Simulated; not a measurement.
Geometry relaxation of Al24BN24 (part 1 of 4)

- system: Al24BN24 (defect cell, 49 atoms in the cell)
- method: DFT PBE, scalar-relativistic, plane waves, PAW, spin-polarised

The structure derives from a Materials Project entry. It belongs to a series of runs on one base structure; here: B interstitial, charge +0, atoms relaxed at the host's cell.

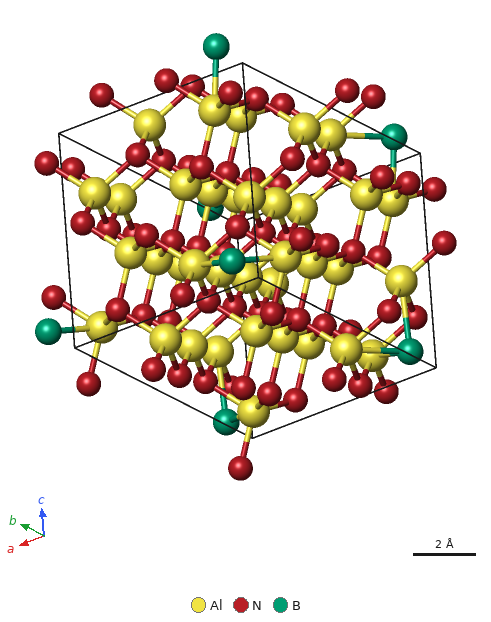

**Figure 1.** The starting structure (ball-and-stick view of the cell of the calculation, seen at an oblique angle; bonded neighbours outside the cell are drawn too). An atom can appear more than once, as a periodic image.

### Summary

```tsv
quantity	value
outcome	converged
electrons treated	195
free energy	−22330.4979 eV
Fermi energy	10.833 eV
gap on the k-point mesh	0.84 eV
net moment of the cell	1.00 μB
integrated absolute moment	1.07 μB
final volume	510.97 Å³
largest force (length of the vector) at the end	0.019 eV/Å
hardware	4 threads of Arm Neoverse V2, 24 GiB of memory available, shared host
wall time	98 s (CPU time 6.3 min)
peak memory	1.6 GiB
```

### Input
```yaml
crystal:
  lattice:
    - [3.1302084199, -5.4216800216, 5.0180433219]
    - [3.1302084199, 5.4216800216, 5.0180433219]
    - [-6.2604168399, 0.0, 5.0180433219]
  atoms:
    - { symbol: Al, position: [0.6664114086, 0.3330780753, 0.499744742] }
    - { symbol: Al, position: [0.999744742, 0.6664114086, 0.8330780753] }
    - { symbol: Al, position: [0.3330780753, 0.499744742, 0.6664114086] }
    - { symbol: Al, position: [0.8330780753, 0.499744742, 0.1664114086] }
    - { symbol: Al, position: [0.1664114086, 0.3330780753, 0.999744742], spin: 0.1 }
    - { symbol: Al, position: [0.499744742, 0.6664114086, 0.3330780753] }
    - { symbol: Al, position: [0.8330780753, 0.999744742, 0.6664114086] }
    - { symbol: Al, position: [0.1664114086, 0.8330780753, 0.499744742] }
    - { symbol: Al, position: [0.499744742, 0.1664114086, 0.8330780753] }
    - { symbol: Al, position: [0.6664114086, 0.8330780753, 0.999744742] }
    - { symbol: Al, position: [0.999744742, 0.1664114086, 0.3330780753], spin: 0.1 }
    - { symbol: Al, position: [0.3330780753, 0.999744742, 0.1664114086], spin: 0.1 }
    - { symbol: Al, position: [0.6664114086, 0.499744742, 0.8330780753] }
    - { symbol: Al, position: [0.999744742, 0.8330780753, 0.1664114086], spin: 0.1 }
    - { symbol: Al, position: [0.3330780753, 0.6664114086, 0.999744742] }
    - { symbol: Al, position: [0.8330780753, 0.6664114086, 0.499744742] }
    - { symbol: Al, position: [0.1664114086, 0.499744742, 0.3330780753] }
    - { symbol: Al, position: [0.499744742, 0.8330780753, 0.6664114086] }
    - { symbol: Al, position: [0.8330780753, 0.1664114086, 0.999744742], spin: 0.1 }
    - { symbol: Al, position: [0.1664114086, 0.999744742, 0.8330780753], spin: 0.1 }
    - { symbol: Al, position: [0.499744742, 0.3330780753, 0.1664114086] }
    - { symbol: Al, position: [0.6664114086, 0.999744742, 0.3330780753] }
    - { symbol: Al, position: [0.999744742, 0.3330780753, 0.6664114086] }
    - { symbol: Al, position: [0.3330780753, 0.1664114086, 0.499744742] }
    - { symbol: "N", position: [0.7935885914, 0.460255258, 0.6269219247] }
    - { symbol: "N", position: [0.1269219247, 0.7935885914, 0.960255258] }
    - { symbol: "N", position: [0.460255258, 0.6269219247, 0.7935885914] }
    - { symbol: "N", position: [0.960255258, 0.6269219247, 0.2935885914] }
    - { symbol: "N", position: [0.2935885914, 0.460255258, 0.1269219247] }
    - { symbol: "N", position: [0.6269219247, 0.7935885914, 0.460255258] }
    - { symbol: "N", position: [0.960255258, 0.1269219247, 0.7935885914] }
    - { symbol: "N", position: [0.2935885914, 0.960255258, 0.6269219247] }
    - { symbol: "N", position: [0.6269219247, 0.2935885914, 0.960255258] }
    - { symbol: "N", position: [0.7935885914, 0.960255258, 0.1269219247] }
    - { symbol: "N", position: [0.1269219247, 0.2935885914, 0.460255258] }
    - { symbol: "N", position: [0.460255258, 0.1269219247, 0.2935885914] }
    - { symbol: "N", position: [0.460255258, 0.2935885914, 0.6269219247] }
    - { symbol: "N", position: [0.7935885914, 0.6269219247, 0.960255258] }
    - { symbol: "N", position: [0.1269219247, 0.460255258, 0.7935885914] }
    - { symbol: "N", position: [0.6269219247, 0.460255258, 0.2935885914] }
    - { symbol: "N", position: [0.960255258, 0.2935885914, 0.1269219247], spin: 0.1 }
    - { symbol: "N", position: [0.2935885914, 0.6269219247, 0.460255258] }
    - { symbol: "N", position: [0.6269219247, 0.960255258, 0.7935885914] }
    - { symbol: "N", position: [0.960255258, 0.7935885914, 0.6269219247] }
    - { symbol: "N", position: [0.2935885914, 0.1269219247, 0.960255258], spin: 0.1 }
    - { symbol: "N", position: [0.460255258, 0.7935885914, 0.1269219247] }
    - { symbol: "N", position: [0.7935885914, 0.1269219247, 0.460255258] }
    - { symbol: "N", position: [0.1269219247, 0.960255258, 0.2935885914], spin: 0.1 }
    - { symbol: B, position: [0.0694444444, 0.0694444444, 0.0694444444], spin: 0.1 }
  host:
    lattice:
      - [3.1302084199, 0.0, 0.0]
      - [-1.56510421, 2.7108400108, 0.0]
      - [0.0, 0.0, 5.0180433219]
    atoms:
      - { symbol: Al, position: [0.6666666667, 0.3333333333, 0.4992342259] }
      - { symbol: Al, position: [0.3333333333, 0.6666666667, 0.9992342259] }
      - { symbol: "N", position: [0.6666666667, 0.3333333333, 0.8807657741] }
      - { symbol: "N", position: [0.3333333333, 0.6666666667, 0.3807657741] }
basis:
  ecutwfc: 420
  xc_grid: 2
kpoints:
  mp_grid: { grid: [2, 2, 2], shift: [0.5, 0.5, 0.5] }
hamiltonian:
  xc: pbe
scf:
  occupations: { method: gaussian, width: 0.01 }
output:
  forces: true
  stress: false
  eigenvalues: true
  populations: true
  charged_corrections:
    defect_position: [0.06944444, 0.06944444, 0.06944444]
    epsilon: [[8.2944, 0.0, 0.0], [0.0, 8.2944, 0.0], [0.0, 0.0, 9.8365]]
  write_density: true
  write_potential: true
  elf: true
  volumetric_format: npy
magnetization:
  spin_polarized: true
relax:
  adjacent_minimum: "off"
  f_tol: 0.025
  max_steps: 45
```

Command:
```bash
dft run input.yaml --threads 4 --pin off --max-ram 10240MiB --backend cpu --events-out ev --progress --plain --runs-dir out
```

### The program's output
```
Engine: dft, aarch64-unknown-linux-gnu
Pseudopotentials: kind: paw
Pseudopotential: Al, paw, valence charge 3, recommended cutoff 420 eV (normal), Al.paw
Pseudopotential: N, paw, valence charge 5, recommended cutoff 420 eV (normal), N.paw
Pseudopotential: B, paw, valence charge 3, recommended cutoff 420 eV (normal), B.paw
Functional definition: PBE
  parameter kappa = 0.804
  parameter beta = 0.06672455060314922
  exchange = pbe_x(kappa = kappa, mu = beta*pi^2/3)
  correlation = pbe_c(beta = beta)
Crystal: 49 atoms, lattice volume = 510.967 Å³
Basis set: ecut = 420 eV, 9983 PW (Γ), exchange–correlation on 108×108×108 points (8 copies of the dense FFT grid, shifted against one another)
Bands: 147, of which v1, the nominal top of the filled ones, is band 98 counted from 1 (97 counted from 0)
Symmetry: 3 space group operations
Space group: R3 (ITA 146), of the structure as read, at distance tolerance 8.0e-5 Å
Magnetic group: BNS 146.10 (UNI 1240), of the structure as read, at distance tolerance 8.0e-5 Å
k-points: 2 of 8 (time reversal used)
Non-local potential: Al, projectors of the file, l = 0: 2, l = 1: 2, l = 2: 1
Non-local potential: N, projectors of the file, l = 0: 2, l = 1: 2, l = 2: 1
Non-local potential: B, projectors of the file, l = 0: 2, l = 1: 2, l = 2: 1
PAW form: soft (Blöchl's): semilocal exchange-correlation on the pseudo side does not see the compensation charge
PAW one-centre angular grid: Al, 110 points (default); XC on 64 Gauss nodes
PAW one-centre angular grid: N, 110 points (default); XC on 64 Gauss nodes
PAW one-centre angular grid: B, 110 points (default); XC on 64 Gauss nodes
Initial density: superposition of atomic densities (chi_scale 0.1, normalization cell, long waves kept (reshape's long-wave potential 0.03 eV rms))
Starting moments: Σ|m| = 1 μB on 10 of 49 sites
Initial wavefunctions: pseudopotential atomic-orbital guess
Functional: x = pbe(κ = 0.804, μ = 0.2195149727645171), c = pbe(β = 0.06672455060314922)
SCF iter   1: F=—  HF=-22361.649071 eV  |F-HF|=—  |Δ(HF+E_count)|=         —  Δρ=6.73e-2 (↑6.73e-2 ↓6.69e-2)  dr2=1.14e2  dr2_m=6.66e-2  M=1.000 μB ∫|m|=1.014 μB  β_m=0.30  ethr=3.10e-3  ⟨swp⟩=6.0  Hψ=2417  notcnv=0  defer=93
preconditioner: auto → Resta (q_TF=auto, 2.324 Å⁻¹)  ε∞=3.7  [insulator: Δε(μ)=0.017 eV  Ē_g=13.933 eV  σ=0.010 eV  W_gap=0.77  n_scr=98 (ndim 8)  ℏωp=22.9 eV  f_vac=0.000  D(μ)=21.92/eV (n_scr^D=196)  ε∞_Penn≈3.7]
spin=Collinear: Resta preconditioning applied to the charge; magnetization (m = ρ↑ − ρ↓) channel mixes plain (no charge-response kernel on spin).
SCF iter   2: F=—  HF=-22335.774666 eV  |F-HF|=—  |Δ(HF+E_count)|=    2.59e1  Δρ=3.25e-2 (↑3.25e-2 ↓3.20e-2)  dr2=2.71e1  dr2_m=7.28e-2  M=1.000 μB ∫|m|=1.018 μB  β_m=0.30  ethr=3.10e-3  ⟨swp⟩=3.0  Hψ=1109  notcnv=0  defer=174
SCF iter   3: F=—  HF=-22328.921294 eV  |F-HF|=—  |Δ(HF+E_count)|=    6.85e0  Δρ=1.68e-2 (↑1.68e-2 ↓1.68e-2)  dr2=3.06e0  dr2_m=3.68e-2  M=1.000 μB ∫|m|=1.019 μB  β_m=0.30  ethr=3.10e-3  ⟨swp⟩=4.0  Hψ=1031  notcnv=0  defer=171
SCF iter   4: F=—  HF=-22328.540617 eV  |F-HF|=—  |Δ(HF+E_count)|=   3.81e-1  Δρ=4.61e-3 (↑4.37e-3 ↓4.61e-3)  dr2=2.17e-1  dr2_m=1.69e-2  M=1.000 μB ∫|m|=1.016 μB  β_m=0.30  ethr=1.57e-3  ⟨swp⟩=2.5  Hψ=653  notcnv=0  defer=173
SCF iter   5: F=—  HF=-22328.585806 eV  |F-HF|=—  |Δ(HF+E_count)|=   4.52e-2  Δρ=2.15e-3 (↑2.15e-3 ↓2.05e-3)  dr2=3.44e-2  dr2_m=1.26e-2  M=1.000 μB ∫|m|=1.020 μB  β_m=0.30  ethr=1.11e-4  ⟨swp⟩=2.5  Hψ=727  notcnv=0  defer=173
Mixer restart at iter 5: flushing history
spin-set hold released at iteration 5 (site moments contracting): the magnetisation degrees of freedom join the quasi-Newton model from the next iteration; the mixer history was flushed
SCF iter   6: F=—  HF=-22328.601654 eV  |F-HF|=—  |Δ(HF+E_count)|=   1.58e-2  Δρ=1.80e-3 (↑1.80e-3 ↓1.51e-3)  dr2=1.44e-2  dr2_m=8.75e-3  M=1.000 μB ∫|m|=1.024 μB  β_m=0.65  ethr=1.77e-5  ⟨swp⟩=3.0  Hψ=747  notcnv=0  defer=173
SCF iter   7: F=—  HF=-22328.633474 eV  |F-HF|=—  |Δ(HF+E_count)|=   3.18e-2  Δρ=4.71e-4 (↑4.71e-4 ↓3.79e-4)  dr2=1.51e-3  dr2_m=5.09e-4  M=1.000 μB ∫|m|=1.037 μB  β_m=0.72  ethr=7.39e-6  ⟨swp⟩=3.5  Hψ=1055  notcnv=0  defer=173
SCF iter   8: F=—  HF=-22328.635772 eV  |F-HF|=—  |Δ(HF+E_count)|=   2.30e-3  Δρ=1.14e-4 (↑9.59e-5 ↓1.14e-4)  dr2=1.93e-4  dr2_m=6.79e-6  M=1.000 μB ∫|m|=1.042 μB  β_m=0.73  ethr=7.73e-7  ⟨swp⟩=2.5  Hψ=1003  notcnv=0  defer=176
SCF iter   9: F=—  HF=-22328.635794 eV  |F-HF|=—  |Δ(HF+E_count)|=   2.21e-5  Δρ=5.32e-5 (↑5.32e-5 ↓4.30e-5)  dr2=4.64e-5  dr2_m=1.44e-6  M=1.000 μB ∫|m|=1.042 μB  β_m=0.74  ethr=9.90e-8  ⟨swp⟩=2.0  Hψ=802  notcnv=0  defer=176
SCF iter  10: F=—  HF=-22328.635798 eV  |F-HF|=—  |Δ(HF+E_count)|=   4.77e-6  Δρ=1.69e-5 (↑1.69e-5 ↓1.51e-5)  dr2=5.71e-6  dr2_m=1.26e-7  M=1.000 μB ∫|m|=1.042 μB  β_m=0.73  ethr=8.01e-9  ⟨swp⟩=23.5  Hψ=6036  notcnv=0
SCF iter  11: F=-22328.635799 eV  HF=-22328.635799 eV  |F-HF|=1.43e-7  |Δ(HF+E_count)|=   8.07e-7  Δρ=4.63e-6 (↑4.63e-6 ↓4.36e-6)  dr2=3.23e-7  dr2_m=2.49e-8  M=1.000 μB ∫|m|=1.042 μB  ethr=2.93e-9  ⟨swp⟩=9.0  Hψ=3669  notcnv=0
SCF 1 converged in 11 iterations: F = -22328.635799 eV  dr2 = 3.23e-7
  greatest PAW one-centre occupation: 0.809 electrons in one spin orbital (limit 2), on the N atom at site 47 (counted from 0), in its partial waves of l = 0
relax step   1: F+E_penalty+E_count = -22328.63579937 eV  Δ(F+E_penalty+E_count) = +0.000e0 eV  max|allowed force component| = 4.416e0 eV/Å  Δτ_max = 0.0000 Å  (11 SCF iters, dr2 threshold 1.56e-5 eV, accepted)
Initial density: handed on by an earlier stage of this run
Starting moments: Σ|m| = 1 μB on 10 of 49 sites; this step starts from the density that it was given
Initial wavefunctions: those handed on with the density
iter 1 solved again at ethr=1.32e-4 eV; its pass at ethr=3.10e-3 eV (dr2=2.57e-1 eV) is discarded
SCF iter   1: F=—  HF=-22329.893836 eV  |F-HF|=—  |Δ(HF+E_count)|=         —  Δρ=4.29e-3 (↑4.29e-3 ↓4.10e-3)  dr2=2.58e-1  dr2_m=1.67e-2  M=1.000 μB ∫|m|=1.046 μB  β_m=0.30  ethr=1.32e-4  ⟨swp⟩=1.0  Hψ=2095  notcnv=0  defer=173
preconditioner: auto → Resta (q_TF=auto, 2.324 Å⁻¹)  ε∞=4.2  [insulator: Δε(μ)=0.752 eV  Ē_g=12.923 eV  σ=0.010 eV  W_gap=1.00  n_scr=98 (ndim 8)  ℏωp=22.9 eV  f_vac=0.000  D(μ)=0.00/eV (n_scr^D=0)  ε∞_Penn≈4.2]
spin=Collinear: Resta preconditioning applied to the charge; magnetization (m = ρ↑ − ρ↓) channel mixes plain (no charge-response kernel on spin).
SCF iter   2: F=—  HF=-22329.862150 eV  |F-HF|=—  |Δ(HF+E_count)|=   3.17e-2  Δρ=2.99e-3 (↑2.99e-3 ↓2.56e-3)  dr2=1.01e-1  dr2_m=9.21e-3  M=1.000 μB ∫|m|=1.046 μB  β_m=0.53  ethr=1.32e-4  ⟨swp⟩=2.0  Hψ=579  notcnv=0  defer=173
SCF iter   3: F=—  HF=-22329.850264 eV  |F-HF|=—  |Δ(HF+E_count)|=   1.19e-2  Δρ=8.66e-4 (↑8.66e-4 ↓7.49e-4)  dr2=8.25e-3  dr2_m=7.76e-4  M=1.000 μB ∫|m|=1.048 μB  β_m=0.58  ethr=5.17e-5  ⟨swp⟩=3.0  Hψ=731  notcnv=0  defer=177
SCF iter   4: F=—  HF=-22329.850462 eV  |F-HF|=—  |Δ(HF+E_count)|=   1.99e-4  Δρ=1.75e-4 (↑1.75e-4 ↓1.53e-4)  dr2=3.94e-4  dr2_m=1.51e-5  M=1.000 μB ∫|m|=1.049 μB  β_m=0.78  ethr=4.23e-6  ⟨swp⟩=2.5  Hψ=795  notcnv=0  defer=177
iter 5 did not close the SCF: its close was put off for a magnetic moment that had not settled (scf_convergence_deferred on its scf_iter line)
SCF iter   5: F=-22329.850467 eV  HF=-22329.850485 eV  |F-HF|=1.83e-5  |Δ(HF+E_count)|=   2.31e-5  Δρ=4.24e-5 (↑3.98e-5 ↓4.24e-5)  dr2=3.11e-5  dr2_m=5.76e-7  M=1.000 μB ∫|m|=1.050 μB  β_m=0.72  ethr=5.13e-8  ⟨swp⟩=20.0  Hψ=5126  notcnv=0
SCF iter   6: F=-22329.850483 eV  HF=-22329.850483 eV  |F-HF|=4.14e-7  |Δ(HF+E_count)|=   2.45e-6  Δρ=1.49e-5 (↑1.49e-5 ↓1.47e-5)  dr2=2.90e-6  dr2_m=1.75e-7  M=1.000 μB ∫|m|=1.050 μB  ethr=1.59e-8  ⟨swp⟩=8.2  Hψ=3913  notcnv=0
SCF 2 converged in 6 iterations: F = -22329.850483 eV  dr2 = 2.90e-6
[... from here on the iterations of each SCF are left out, up to the last one ...]
relax step   2: F+E_penalty+E_count = -22329.85048318 eV  Δ(F+E_penalty+E_count) = -1.215e0 eV  max|allowed force component| = 2.882e0 eV/Å  Δτ_max = 0.1709 Å  (6 SCF iters, dr2 threshold 1.00e-4 eV, accepted)
preconditioner: auto → Resta (q_TF=auto, 2.324 Å⁻¹)  ε∞=4.1  [insulator: Δε(μ)=0.815 eV  Ē_g=12.948 eV  σ=0.010 eV  W_gap=1.00  n_scr=98 (ndim 8)  ℏωp=22.9 eV  f_vac=0.000  D(μ)=0.00/eV (n_scr^D=0)  ε∞_Penn≈4.1]
spin=Collinear: Resta preconditioning applied to the charge; magnetization (m = ρ↑ − ρ↓) channel mixes plain (no charge-response kernel on spin).
SCF 3 converged in 5 iterations: F = -22330.406446 eV  dr2 = 2.43e-5
relax step   3: F+E_penalty+E_count = -22330.40644583 eV  Δ(F+E_penalty+E_count) = -5.560e-1 eV  max|allowed force component| = 4.476e-1 eV/Å  Δτ_max = 0.1937 Å  (5 SCF iters, dr2 threshold 1.00e-4 eV, accepted)
preconditioner: auto → Resta (q_TF=auto, 2.324 Å⁻¹)  ε∞=4.1  [insulator: Δε(μ)=0.855 eV  Ē_g=12.967 eV  σ=0.010 eV  W_gap=1.00  n_scr=98 (ndim 8)  ℏωp=22.9 eV  f_vac=0.000  D(μ)=0.00/eV (n_scr^D=0)  ε∞_Penn≈4.1]
spin=Collinear: Resta preconditioning applied to the charge; magnetization (m = ρ↑ − ρ↓) channel mixes plain (no charge-response kernel on spin).
SCF 4 converged in 6 iterations: F = -22330.484571 eV  dr2 = 9.01e-7
relax step   4: F+E_penalty+E_count = -22330.48457102 eV  Δ(F+E_penalty+E_count) = -7.813e-2 eV  max|allowed force component| = 2.100e-1 eV/Å  Δτ_max = 0.0748 Å  (6 SCF iters, dr2 threshold 1.25e-5 eV, accepted)
preconditioner: auto → Resta (q_TF=auto, 2.324 Å⁻¹)  ε∞=4.1  [insulator: Δε(μ)=0.848 eV  Ē_g=12.968 eV  σ=0.010 eV  W_gap=1.00  n_scr=98 (ndim 8)  ℏωp=22.9 eV  f_vac=0.000  D(μ)=0.00/eV (n_scr^D=0)  ε∞_Penn≈4.1]
spin=Collinear: Resta preconditioning applied to the charge; magnetization (m = ρ↑ − ρ↓) channel mixes plain (no charge-response kernel on spin).
SCF 5 converged in 6 iterations: F = -22330.494691 eV  dr2 = 3.48e-7
relax step   5: F+E_penalty+E_count = -22330.49469055 eV  Δ(F+E_penalty+E_count) = -1.012e-2 eV  max|allowed force component| = 1.551e-1 eV/Å  Δτ_max = 0.0219 Å  (6 SCF iters, dr2 threshold 2.76e-6 eV, accepted)
preconditioner: auto → Resta (q_TF=auto, 2.324 Å⁻¹)  ε∞=4.1  [insulator: Δε(μ)=0.842 eV  Ē_g=12.965 eV  σ=0.010 eV  W_gap=1.00  n_scr=98 (ndim 8)  ℏωp=22.9 eV  f_vac=0.000  D(μ)=0.00/eV (n_scr^D=0)  ε∞_Penn≈4.1]
spin=Collinear: Resta preconditioning applied to the charge; magnetization (m = ρ↑ − ρ↓) channel mixes plain (no charge-response kernel on spin).
SCF 6 converged in 5 iterations: F = -22330.497928 eV  dr2 = 2.35e-7
  greatest PAW one-centre occupation: 0.804 electrons in one spin orbital (limit 2), on the N atom at site 44 (counted from 0), in its partial waves of l = 0
relax step   6: F+E_penalty+E_count = -22330.49792823 eV  Δ(F+E_penalty+E_count) = -3.238e-3 eV  max|allowed force component| = 1.604e-2 eV/Å  Δτ_max = 0.0090 Å  (5 SCF iters, dr2 threshold 5.30e-6 eV, accepted)
iter 1 solved again at ethr=1.21e-10 eV; its pass at ethr=3.10e-3 eV (dr2=2.36e-7 eV) is discarded
SCF iter   1: F=—  HF=-22330.497928 eV  |F-HF|=—  |Δ(HF+E_count)|=         —  Δρ=3.35e-6 (↑3.21e-6 ↓3.35e-6)  dr2=2.35e-7  dr2_m=1.45e-9  M=1.000 μB ∫|m|=1.065 μB  β_m=0.30  ethr=1.21e-10  ⟨swp⟩=1.0  Hψ=1392  notcnv=0
preconditioner: auto → Resta (q_TF=auto, 2.324 Å⁻¹)  ε∞=4.1  [insulator: Δε(μ)=0.845 eV  Ē_g=12.965 eV  σ=0.010 eV  W_gap=1.00  n_scr=98 (ndim 8)  ℏωp=22.9 eV  f_vac=0.000  D(μ)=0.00/eV (n_scr^D=0)  ε∞_Penn≈4.1]
spin=Collinear: Resta preconditioning applied to the charge; magnetization (m = ρ↑ − ρ↓) channel mixes plain (no charge-response kernel on spin).
SCF iter   2: F=—  HF=-22330.497928 eV  |F-HF|=—  |Δ(HF+E_count)|=   7.34e-9  Δρ=2.29e-6 (↑2.18e-6 ↓2.29e-6)  dr2=1.18e-7  dr2_m=8.17e-10  M=1.000 μB ∫|m|=1.065 μB  β_m=0.59  ethr=1.20e-10  ⟨swp⟩=1.0  Hψ=411  notcnv=0
SCF iter   3: F=-22330.497928 eV  HF=-22330.497928 eV  |F-HF|=2.54e-9  |Δ(HF+E_count)|=   9.53e-9  Δρ=7.94e-7 (↑7.64e-7 ↓7.94e-7)  dr2=1.61e-8  dr2_m=5.78e-11  M=1.000 μB ∫|m|=1.065 μB  ethr=5.13e-11  ⟨swp⟩=6.8  Hψ=2665  notcnv=0
SCF 7 converged in 3 iterations: F = -22330.497928 eV  dr2 = 1.61e-8
relax step   7: F+E_penalty+E_count = -22330.49792830 eV  Δ(F+E_penalty+E_count) = -6.284e-8 eV  max|allowed force component| = 1.603e-2 eV/Å  Δτ_max = 0.0000 Å  (3 SCF iters, accepted)
```
